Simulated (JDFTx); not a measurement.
## A series of single points on Ba

System: Ba (Im-3m, 1 atom in the cell).
Method: Kohn-Sham DFT of a periodic cell, PBE, PseudoDojo-SR-PBE-0.5-standard, no spin polarisation (JDFTx 1.7.0 (patched build)).

The 7 runs differ only in the geometry, by an even scaling of the cell at fixed fractional positions. The structure derives from an entry of the Crystallography Open Database.

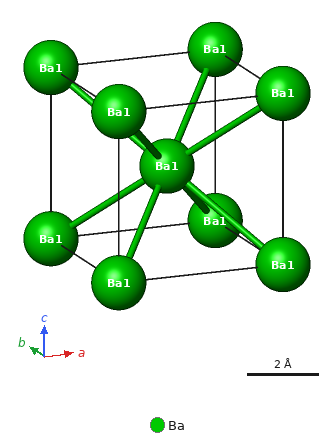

Figure 1. The structure of run 4 (ball-and-stick view of the cell 2 times as large as that of the calculation, set on its symmetry axes, seen slightly off an axis; atoms are numbered from 1 in the order of the input).

**Input of run 4**
```
lattice \
   -4.7365985314     4.7365985314     4.7365985314 \
    4.7365985314    -4.7365985314     4.7365985314 \
    4.7365985314     4.7365985314    -4.7365985314
coords-type Lattice
ion Ba     0.0000000000     0.0000000000     0.0000000000 1

ion-species pseudo/Ba.upf
elec-cutoff 22
elec-ex-corr gga-PBE
kpoint-folding 8 8 8
elec-smearing Fermi 0.0018374661
elec-n-bands 10
electronic-SCF nIterations 100 energyDiffThreshold 1e-09
electronic-minimize nIterations 30 energyDiffThreshold 1e-7
forces-output-coords Cartesian

dump-name run.$VAR
dump End Ecomponents EigStats BandEigs Kpoints Forces Stress ElecDensity Dtot KEdensity
```

Command:
```bash
jdftx -c 1 -i Ba.in -o Ba.out
```

Lattice vectors (Å) and fractional positions of run 4:
```
  -2.506500    2.506500    2.506500
   2.506500   -2.506500    2.506500
   2.506500    2.506500   -2.506500
Ba  0.000000  0.000000  0.000000
```

Run 3 differs from it as follows:
```diff
-   -4.7365985314     4.7365985314     4.7365985314 \
-    4.7365985314    -4.7365985314     4.7365985314 \
-    4.7365985314     4.7365985314    -4.7365985314
+   -4.7048083217     4.7048083217     4.7048083217 \
+    4.7048083217    -4.7048083217     4.7048083217 \
+    4.7048083217     4.7048083217    -4.7048083217
```

**Results, with one run withheld**

```tsv
run	volume per atom (Å³)	free energy per atom, from the lowest run given (meV)	pressure (GPa)
1	59.209	6.57	0.59
2	60.469	2.76	0.37
3	61.729	?	?
4	62.989	0.00	−0.02
5	64.249	0.79	−0.19
6	65.508	2.88	−0.35
7	66.768	6.17	−0.50
```

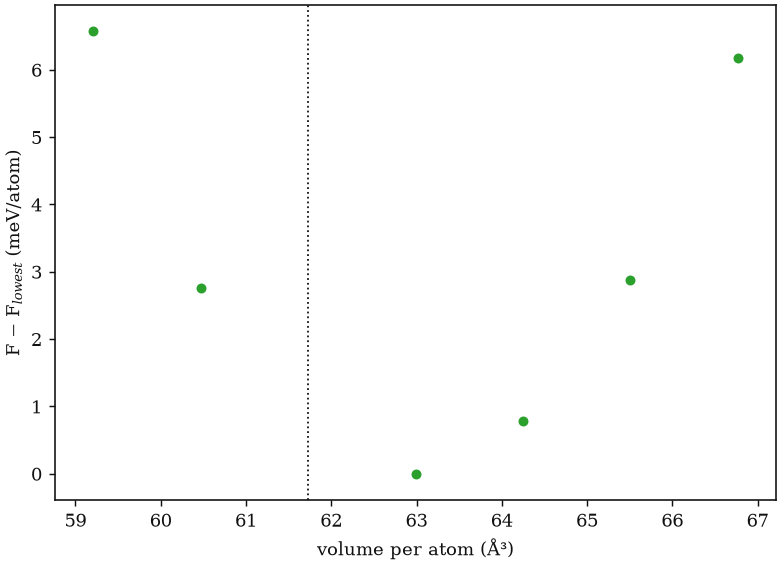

Figure 2. Free energy per atom of the runs given; the dotted line marks run 3.

What should run 3 give?

A cubic polynomial in V^(−2/3) (the Birch–Murnaghan form), fitted to the 6 runs given, misses them by under 0.01 meV per atom. With x = V^(−2/3) − 0.06309 Å⁻², it reads F = 0.013543 − 280.92 x + 9.9703e+05 x² − 7.1846e+06 x³ (meV per atom). At run 3 it gives 0.61 meV per atom, and the run itself gives 0.61. The slope of the fit gives a pressure −dF/dV of 0.17 GPa there, and the run prints 0.16 GPa. The fit has its minimum at 62.893 Å³ per atom, where V d²F/dV² gives 9 GPa: the bulk modulus at this level, since symmetry fixes the shape and the positions.

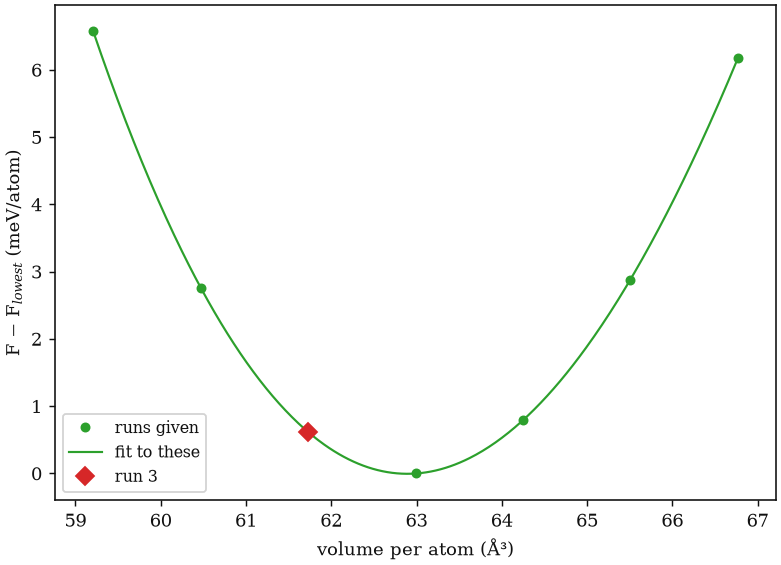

Figure 3. The fit and the withheld run.

**Some lines of the output (run 3)**
```
[...]
unit cell volume = 416.568
     Etot =      -25.6895579715882008
        F =      -25.6898413511810872
	HOMO-LUMO gap: +0.008522
	Optical gap  : +0.015185 at state 24 ( [ +0.250000 +0.500000 +0.500000 ] spin 0 )
```

Cost: 7 timed runs behind this (PBE equation of state) took 61 to 65 s of wall time each (median 62 s), on one thread of Arm Neoverse V1. The hosts were shared with other jobs.
